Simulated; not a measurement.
System: Ga₁₇GeN₁₈ (cell with a defect).

Input file:

```
crystal:
  lattice:
    - [4.8275357019, 2.787179037, 5.2431089459]
    - [-4.8275357019, 2.787179037, 5.2431089459]
    - [1.0e-10, -5.574358074, 5.2431089459]
  atoms:
    - { symbol: Ge, position: [0.3886005038, 0.3886005038, 0.7219338371], spin: 0.2 }
    - { symbol: Ga, position: [0.3886005038, 0.7219338371, 0.3886005038] }
    - { symbol: Ga, position: [0.7219338371, 0.0552671704, 0.7219338371] }
    - { symbol: Ga, position: [0.3886005038, 0.0552671704, 0.0552671704] }
    - { symbol: Ga, position: [0.7219338371, 0.3886005038, 0.3886005038] }
    - { symbol: Ga, position: [0.0552671704, 0.7219338371, 0.7219338371] }
    - { symbol: Ga, position: [0.7219338371, 0.7219338371, 0.0552671704] }
    - { symbol: Ga, position: [0.0552671704, 0.0552671704, 0.3886005038] }
    - { symbol: Ga, position: [0.0552671704, 0.3886005038, 0.0552671704] }
    - { symbol: Ga, position: [0.4441560593, 0.7774893926, 0.7774893926] }
    - { symbol: Ga, position: [0.4441560593, 0.110822726, 0.4441560593] }
    - { symbol: Ga, position: [0.7774893926, 0.4441560593, 0.7774893926] }
    - { symbol: Ga, position: [0.4441560593, 0.4441560593, 0.110822726] }
    - { symbol: Ga, position: [0.7774893926, 0.7774893926, 0.4441560593] }
    - { symbol: Ga, position: [0.110822726, 0.110822726, 0.7774893926] }
    - { symbol: Ga, position: [0.7774893926, 0.110822726, 0.110822726] }
    - { symbol: Ga, position: [0.110822726, 0.4441560593, 0.4441560593] }
    - { symbol: Ga, position: [0.110822726, 0.7774893926, 0.110822726] }
    - { symbol: "N", position: [0.514177274, 0.514177274, 0.8475106074], spin: 0.2 }
    - { symbol: "N", position: [0.514177274, 0.8475106074, 0.514177274] }
    - { symbol: "N", position: [0.8475106074, 0.1808439407, 0.8475106074] }
    - { symbol: "N", position: [0.514177274, 0.1808439407, 0.1808439407] }
    - { symbol: "N", position: [0.8475106074, 0.514177274, 0.514177274] }
    - { symbol: "N", position: [0.1808439407, 0.8475106074, 0.8475106074] }
    - { symbol: "N", position: [0.8475106074, 0.8475106074, 0.1808439407] }
    - { symbol: "N", position: [0.1808439407, 0.1808439407, 0.514177274] }
    - { symbol: "N", position: [0.1808439407, 0.514177274, 0.1808439407] }
    - { symbol: "N", position: [0.2363994962, 0.5697328296, 0.5697328296], spin: 0.2 }
    - { symbol: "N", position: [0.2363994962, 0.9030661629, 0.2363994962] }
    - { symbol: "N", position: [0.5697328296, 0.2363994962, 0.5697328296], spin: 0.2 }
    - { symbol: "N", position: [0.2363994962, 0.2363994962, 0.9030661629], spin: 0.2 }
    - { symbol: "N", position: [0.5697328296, 0.5697328296, 0.2363994962] }
    - { symbol: "N", position: [0.9030661629, 0.9030661629, 0.5697328296] }
    - { symbol: "N", position: [0.5697328296, 0.9030661629, 0.9030661629] }
    - { symbol: "N", position: [0.9030661629, 0.2363994962, 0.2363994962] }
    - { symbol: "N", position: [0.9030661629, 0.5697328296, 0.9030661629] }
  host:
    lattice:
      - [3.2183571346, 0.0, 0.0]
      - [-1.6091785673, 2.787179037, 0.0]
      - [0.0, 0.0, 5.2431089459]
    atoms:
      - { symbol: Ga, position: [0.6666666667, 0.3333333333, 0.4991348446] }
      - { symbol: Ga, position: [0.3333333333, 0.6666666667, 0.9991348446] }
      - { symbol: "N", position: [0.6666666667, 0.3333333333, 0.8758651554] }
      - { symbol: "N", position: [0.3333333333, 0.6666666667, 0.3758651554] }
basis:
  ecutwfc: 420
  xc_grid: 2
kpoints:
  mp_grid: { grid: [2, 2, 2], shift: [0.5, 0.5, 0.5] }
hamiltonian:
  xc: pbe
scf:
  occupations: { method: gaussian, width: 0.02 }
  lower_state_search: "off"
output:
  forces: true
  stress: false
  eigenvalues: true
  populations: true
  charged_corrections:
    defect_position: [0.3886005, 0.3886005, 0.72193384]
    epsilon: [[10.4913, 0.0, 0.0], [0.0, 10.4913, 0.0], [0.0, 0.0, 11.6886]]
  write_density: true
  write_potential: true
  elf: true
  volumetric_format: npy
magnetization:
  spin_polarized: true
relax:
  adjacent_minimum: "off"
  f_tol: 0.03
  max_steps: 40
```

Launched as:

```sh
dft run input.yaml --threads 8 --pin off --max-ram 16384MiB --backend cpu --events-out ev --progress --plain --runs-dir out
```

The fields are those of the run's last geometry, not of the input's.

Spin-polarised.

Theory: DFT PBE, scalar-relativistic, plane waves, PAW.

Q: Predict the valence pseudo-density and electron localisation function between the atoms.

A: Ge–N (1.92 Å): the density is about 0.85 e/Å³ at the midpoint; the ELF peaks at about 0.85 in the valence shell of N, 0.7 Å from its nucleus, and is about 0.60 at the midpoint.
Ga–N (1.97 Å): the density is about 0.72 e/Å³ at the midpoint; the ELF peaks at about 0.85 in the valence shell of N, 0.7 Å from its nucleus, and is about 0.50 at the midpoint.
Ga–N (2.00 Å): ρ at the midpoint is about 0.67 e/Å³; the ELF peaks at about 0.85 in the valence shell of N, 0.7 Å from its nucleus, and is about 0.45 at the midpoint.

Q: Does the calculation make it a metal, or give it a gap?

A: It has no gap at the Fermi level at this level of theory.

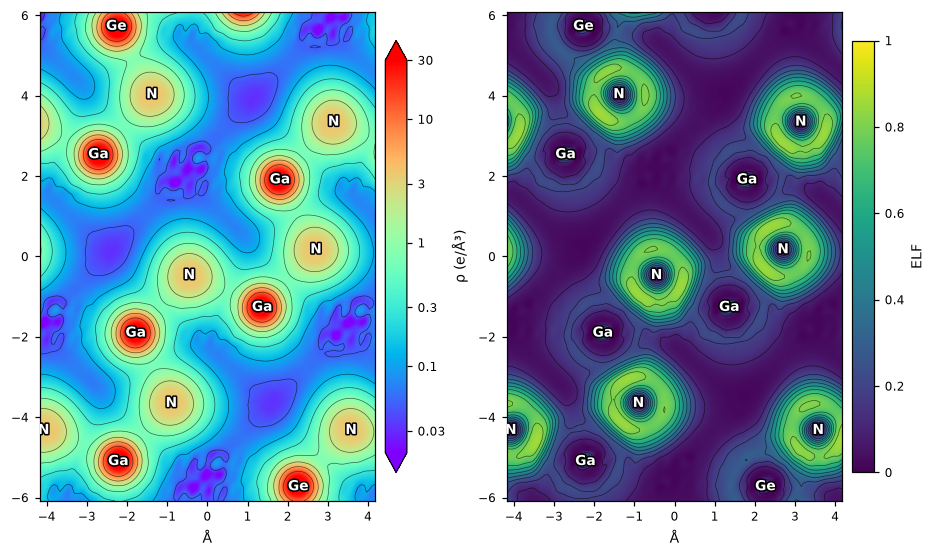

Computed valence pseudo-density and electron localisation function on the (11̄0) plane of the calculation cell, in this order. 

Core electrons are frozen (PAW), and the valence fields are smoothed inside the atomic spheres.

Timing: the PBE relaxation behind this (36 atoms in its input) needed 81 s of wall time on 8 threads of Arm Neoverse V1, with a peak memory of 1.9 GiB. The machine was shared, and the program was a development build.
